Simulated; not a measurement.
A series of calculations on NbRu

## 1. Relaxation

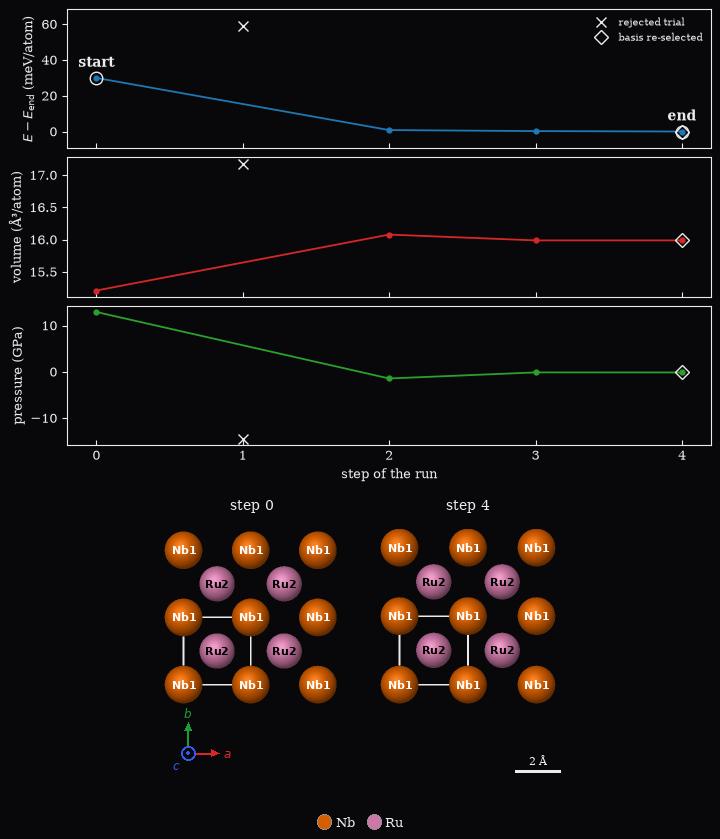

First and last geometry of a relaxation of a crystal of NbRu (set up in P4/mmm) (coarse preliminary run), with the history of the run. A spheres-only model of the cell of the calculation, repeated 2 × 2 × 1 with one cell outlined, seen along the c axis.

All numbers below come from DFT PBE, scalar-relativistic, plane waves, PAW. Set-up: plane-wave cutoff 420 eV; k-point mesh 6 × 6 × 6; occupations gaussian; smearing width 0.1 eV; no spin polarisation; cell and atoms relaxed; force threshold 0.05 eV/Å; at most 80 steps.

Q: Did the run converge, and what did it change?

A: It converged. The atoms keep their places relative to the cell (all moves are under 0.005 Å). The volume changes by +5.1 %, with a = b 3.000 → 3.059 Å (+2.0 %), c 3.380 → 3.417 Å (+1.1 %). Near-neighbour distances that change, for instance: Nb1–Nb1 3.000 → 3.059 Å, Ru2–Ru2 3.000 → 3.059 Å, Nb1–Ru2 2.712 → 2.756 Å. The space group stays P4/mmm (No. 123). The energy falls by 29.9 meV per atom in 2 accepted moves (4 points after the start). All forces vanish by symmetry, so only the cell relaxes. The pressure goes from 12.92 to −0.15 GPa. The line search rejected the trial step at point 1 of the run, counted from 0. At 1 point the geometry stayed and the basis and grid were re-selected for the new cell (energy shift of 0.2 meV per atom at most each time).

## 2. Relaxation

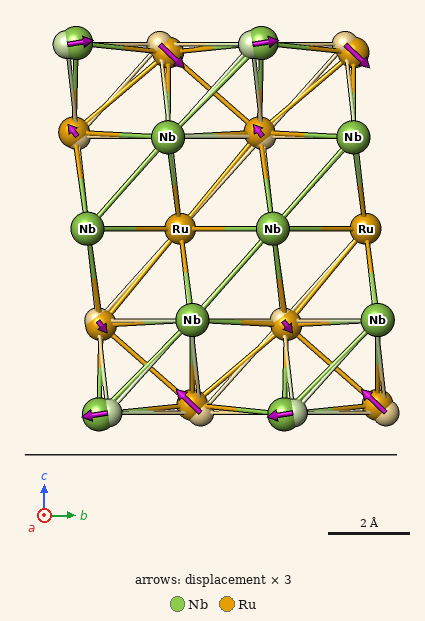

A relaxation of a slab of composition NbRu (cut from the P4/mmm phase). The starting structure is drawn faded, the final one solid; purple arrows show the displacements, 3 times their true length.

Style: ball-and-stick. Shown: the 2 × 2 repeat of the cell, outlined in the plane, without the vacuum, along the a axis.

Case: (1 0 1) slab, atoms relaxed. The slab is the (1 0 1) face of NbRu.

These are results of DFT PBE, scalar-relativistic, plane waves, PAW, not measurements. (plane-wave cutoff 420 eV; k-point mesh 11 × 8 × 1; occupations gaussian; smearing width 0.1 eV; no spin polarisation; dipole correction; atoms relaxed in a fixed cell; force threshold 0.02 eV/Å; at most 60 steps)

> What did the optimiser do to the structure, and how much energy did it gain?

The largest moves relative to the layer's centre, 0.29 Å, are those of Ru atoms. By element the largest moves are Ru 0.29 Å, Nb 0.23 Å. The cell stays as it was. Near-neighbour distances that change, for instance: Ru–Ru 3.417 → 2.999 Å, Nb–Nb 3.059 → 3.284 Å, Nb–Ru 2.756 → 2.597 Å, Nb–Nb 3.417 → 3.258 Å. The energy falls by 0.591 eV per cell of the calculation in 7 geometry steps. Largest force component: 1.2 eV/Å at the start, 0.007 eV/Å at the end.

## 3. A change

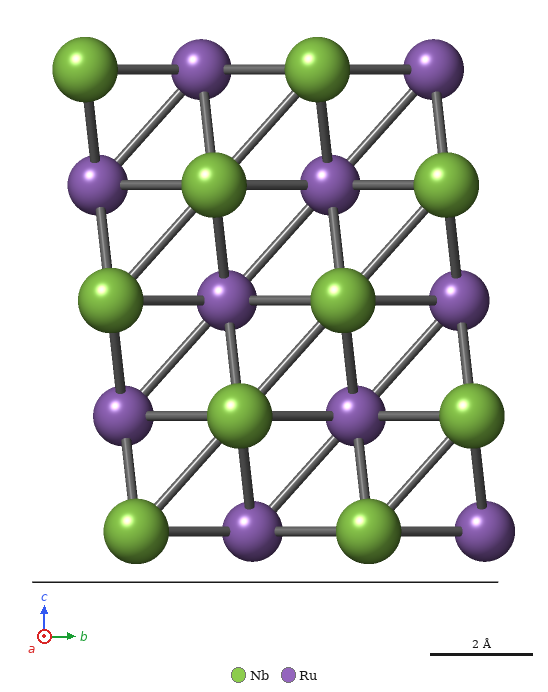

Reference structure: a (1 0 1) slab of NbRu as cut from the relaxed bulk. A ball-and-stick model of the 3 × 2 repeat of the cell, outlined in the plane, without the vacuum, seen along the a axis.

All numbers below come from an electronic-structure code, DFT PBE, scalar-relativistic, plane waves, PAW. Set-up: plane-wave cutoff 420 eV; occupations gaussian; smearing width 0.1 eV; no spin polarisation. The k-mesh is chosen for each cell (11×8×15, 11×8×1).

Change: The atoms of the slab are relaxed at the bulk's in-plane cell.

The input:
```yaml
crystal:
  lattice:
    - [3.0591201408, 0.0, 0.0]
    - [0.0, 4.586070737, 0.0]
    - [0.0, 0.0, 24.1163803208]
  atoms:
    - { symbol: Nb, position: [0.0, 0.4449503661, 0.3109919441] }
    - { symbol: Ru, position: [0.5, 0.9449503661, 0.3109919441] }
    - { symbol: Nb, position: [0.0, 0.8899007322, 0.405495972] }
    - { symbol: Ru, position: [0.5, 0.3899007322, 0.405495972] }
    - { symbol: Nb, position: [0.0, 0.3348510983, 0.5] }
    - { symbol: Ru, position: [0.5, 0.8348510983, 0.5] }
    - { symbol: Nb, position: [0.0, 0.7798014644, 0.594504028] }
    - { symbol: Ru, position: [0.5, 0.2798014644, 0.594504028] }
    - { symbol: Nb, position: [0.0, 0.2247518305, 0.6890080559] }
    - { symbol: Ru, position: [0.5, 0.7247518305, 0.6890080559] }
basis:
  ecutwfc: 420
kpoints:
  mp_grid: { grid: [11, 8, 1] }
hamiltonian:
  xc: pbe
scf:
  occupations: { method: gaussian, width: 0.1 }
output:
  forces: true
  eigenvalues: true
relax:
  adjacent_minimum: "off"
  f_tol: 0.02
  max_steps: 60
efield:
  axis: 3
  dipole_correction: true
```

> What does the calculation give for the changed structure?

The surface energy (mean of the two faces) falls from 2.22 to 1.88 J/m². The top spacing, between the NbRu and NbRu planes, goes from 2.28 to 2.15 Å (−5.5 %), the bottom one (NbRu to NbRu) from 2.28 to 2.15 Å (−5.5 %). The top plane rumples by 0.23 Å. The work function of the top face goes from 4.68 to 4.32 eV. The cell doesn't change. The largest moves relative to the layer's centre, 0.29 Å, are those of Ru2 and Ru10. Ru10 goes at 46° to the normal (−c side). Largest moves by element: Ru 0.29 Å, Nb 0.23 Å. Some distances before and after: Ru–Ru 3.417 → 2.999 Å, Nb–Nb 3.059 → 3.012 to 3.284 Å, Nb–Ru 2.756 → 2.597 to 2.853 Å, Ru–Ru 3.059 → 3.054 to 3.087 Å.

The changed structure in the same view:

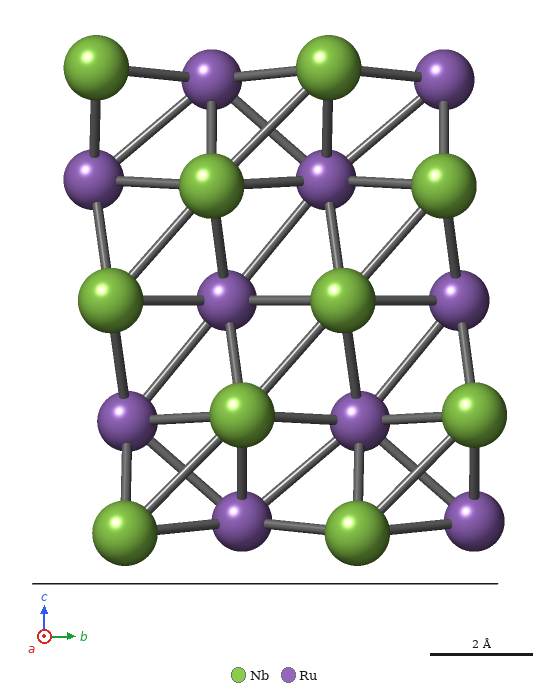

Wall times, where recorded: PBE cell relaxation (2 atoms), 2.4 s on one thread of AMD EPYC 9R45 (Zen 5); PBE single point (2 runs, 2 to 10 atoms), 4.8 to 41 s each on one thread (processor not recorded); PBE relaxation (10 atoms), 7.5 min on one thread (processor not recorded). This isn't a like-for-like benchmark. Some hosts were shared, so the times are rough. The program was a development build.
